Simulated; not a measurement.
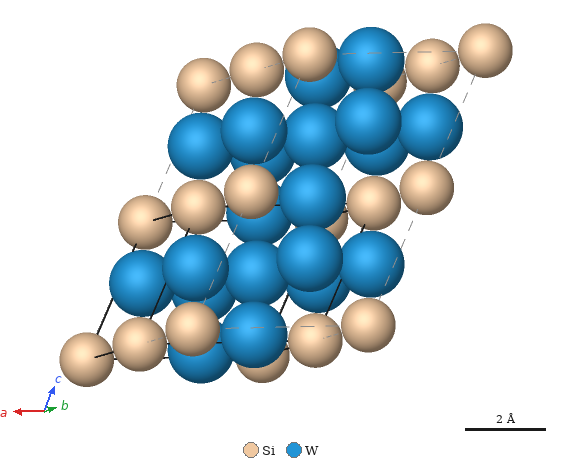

Spheres-only representation of a periodic structure, projected from a general direction. A 1×2×2 array of cells is drawn; the simulation cell has the solid edges.

Input deck:
```yaml
crystal:
  lattice:
    - [-2.538672036, 2.538672036, 2.538672036]
    - [2.538672036, -2.538672036, 2.538672036]
    - [2.538672036, 2.538672036, -2.538672036]
  atoms:
    - { symbol: Si, position: [0.0, 0.0, 0.0] }
    - { symbol: W, position: [0.5, 0.5, 0.0] }
    - { symbol: W, position: [0.5, 0.0, 0.5] }
    - { symbol: W, position: [0.0, 0.5, 0.5] }
basis:
  ecutwfc: 420
kpoints:
  mp_grid: { grid: [14, 14, 14] }
hamiltonian:
  xc: pbe
scf:
  occupations: { method: gaussian, width: 0.15 }
output:
  forces: true
  stress: true
  eigenvalues: true
```
Run as:
```sh
dft run input.yaml --threads 2 --pin off --max-ram 5120MiB --backend cpu --events-out ev --progress --plain --runs-dir out
```

Computational set-up: DFT PBE, scalar-relativistic, plane waves, PAW, a kinetic-energy cutoff of 420 eV, Brillouin-zone sampling on a 14×14×14 mesh, Gaussian smearing of 0.15 eV, no spin polarisation.

Classify it as metallic or gapped, with the value.

No gap: in this calculation bands cross the Fermi level.

Which way would the volume go on relaxing?

The computed pressure is 16.9 GPa (compressed: it would expand).

Its origin is a structure listed in the Materials Project. The cell was then strained or its atoms displaced on purpose. It was the input of a calculation with the program.

At this level of theory the run's own cell isn't at rest (compressed, at 17 GPa), so its distances can differ from those at equilibrium, the more so the softer the solid.

The PBE single point behind this (4 atoms in its input) took 3.2 s (wall time) on 2 threads of Arm Neoverse V2, with a peak memory of 0.42 GiB. The host was shared, and the program was a development build.
